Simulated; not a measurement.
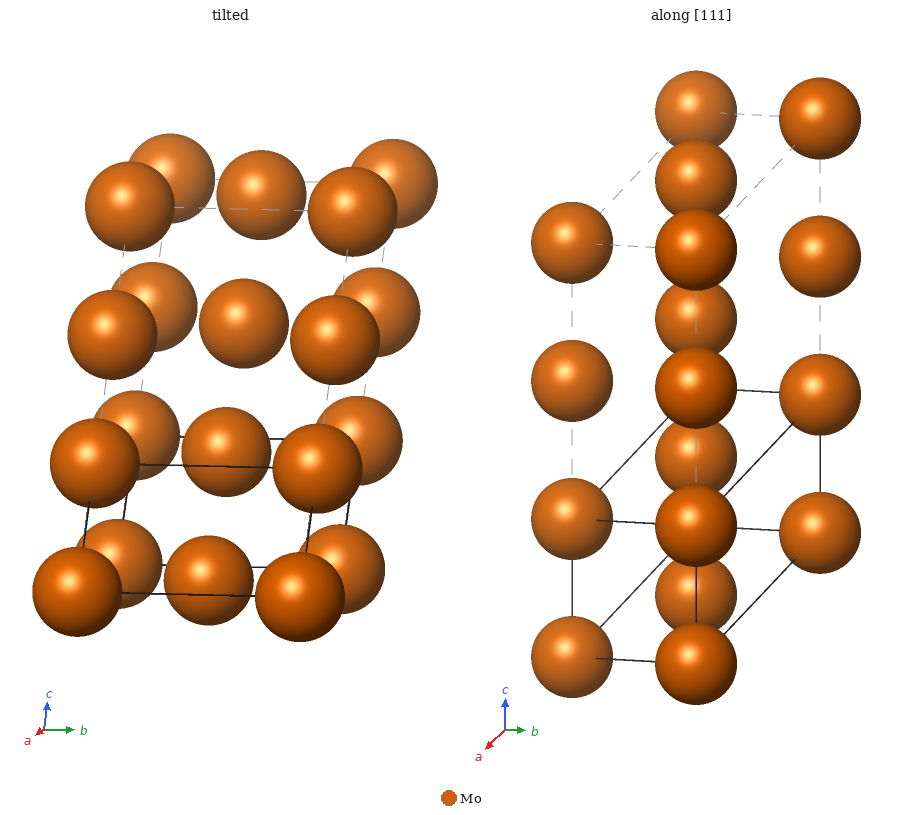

Spheres-only drawing of the structure, looking slightly off an axis and along [111]. The solid frame is a single conventional unit cell within a 1×1×3 block. Cell: a = 3.974 Å, b = 4.085 Å, c = 2.736 Å, α = 90.00°, β = 129.40°, γ = 90.00°.

The element is molybdenum. It is base-centred monoclinic, space group C2/m (No. 12). The cell holds two atoms.

The initial geometry was a structure as deposited in the Crystallography Open Database. The cell was then strained or its atoms displaced on purpose. The program was used for an electronic-structure calculation on it.

At this level of theory the cell isn't at rest (stretched, at -20 GPa), so its distances can differ from those at equilibrium, the more so the softer the solid.

Run time: the PBEsol single point behind this took 14 s of wall time on one thread (processor not recorded). The program was a development build.
